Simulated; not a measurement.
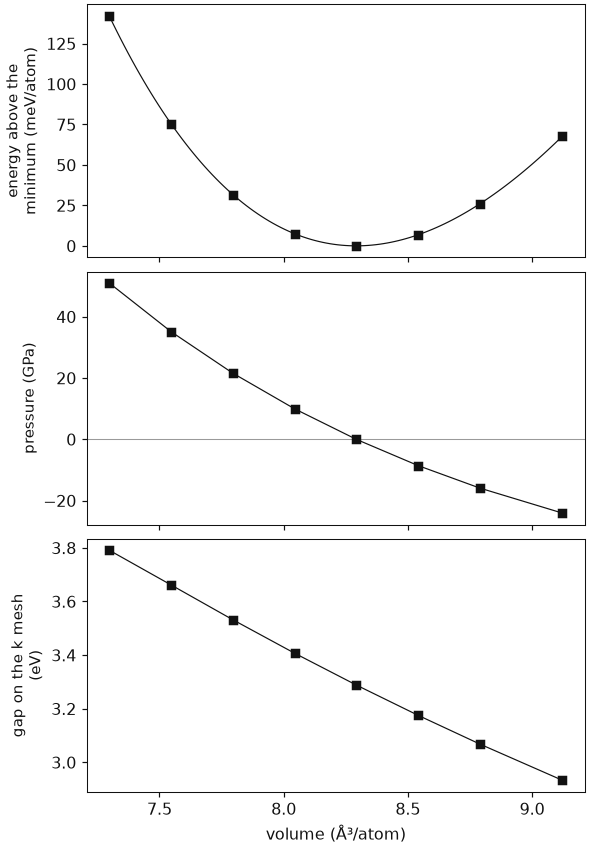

Plotted: energy above the minimum, pressure and gap on the k mesh against volume for Si₃N₄, space group Fd-3m (No. 227).

Cell as given: a = 5.476 Å, b = 5.476 Å, c = 5.476 Å, α = 60.00°, β = 60.00°, γ = 60.00°; 14 atoms.

How it was computed, with an electronic-structure code: third-order Birch-Murnaghan fit to density functional energies at scaled volumes of the given relaxed cell, shape and atoms relaxed at each volume; energies count from the fitted minimum; plane waves with PAW datasets, Γ-centred k mesh. Level: PBEsol, no spin polarisation.

| setting | value |
| --- | --- |
| wave cutoff | 420 eV |
| k mesh | 6×6×6 |
| occupations | Gaussian |
| smearing width | 0.02 eV |

Question: What equilibrium volume and bulk modulus follow from the curve?

Answer: A third-order Birch–Murnaghan fit gives V0 = 8.29 Å³/atom, B0 = 307 GPa and B′ = 4.1.

Question: How does the pressure vary with volume?

Answer: It falls from 50.97 GPa at volume 7.298 Å³/atom to −24.08 GPa at 9.122 Å³/atom, and changes sign near 8.29 Å³/atom.

Wall times with 14 atoms in the input, where recorded: PBEsol relaxation (7 runs), 4.7 to 6.3 s each on 4 threads of Intel Xeon Platinum 8488C (Sapphire Rapids); PBEsol cell relaxation, 23 s on 4 threads of Arm Neoverse N1. Each time covers all that its run computed. The hosts were shared, and the program was a development build.
